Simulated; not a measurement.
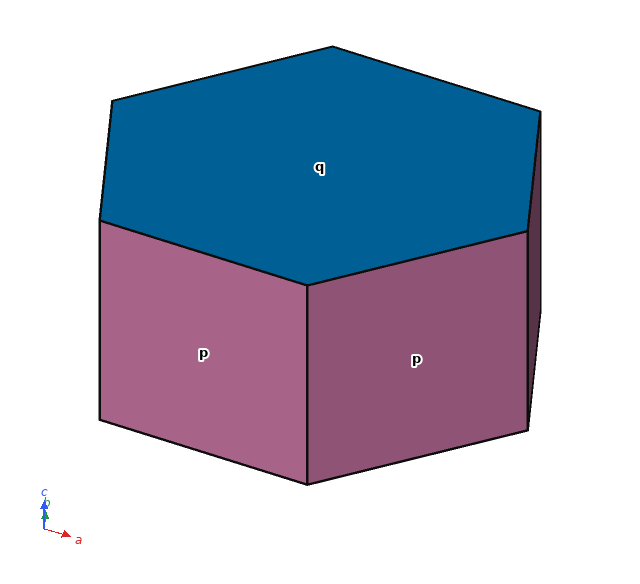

The shape was computed with the Donnay–Harker form of the Bravais–Friedel law: planes with larger spacing d grow more slowly and so show as larger faces; centring, glide planes and screw axes halve or divide d. Faces of one form share a colour. Cell of ZrSe₂: space group P-3m1 (No. 164), a = 3.789 Å, b = 3.789 Å, c = 6.181 Å, α = 90.00°, β = 90.00°, γ = 120.00°. Source: a calculation's input that goes back to an entry of the Crystallography Open Database (an earlier step may have relaxed or displaced it). Forms under 0.4 % of the area are left out.

> Give the Miller indices of each colour.

pink (p): {100} (d = 3.28 Å, 52 % of the area); blue (q): {001} (d = 6.18 Å, 48 % of the area).

Run time: the HSE06 single point behind this (3 atoms in its input) took 15 s of wall time on 4 threads (processor not recorded). The program was a development build.
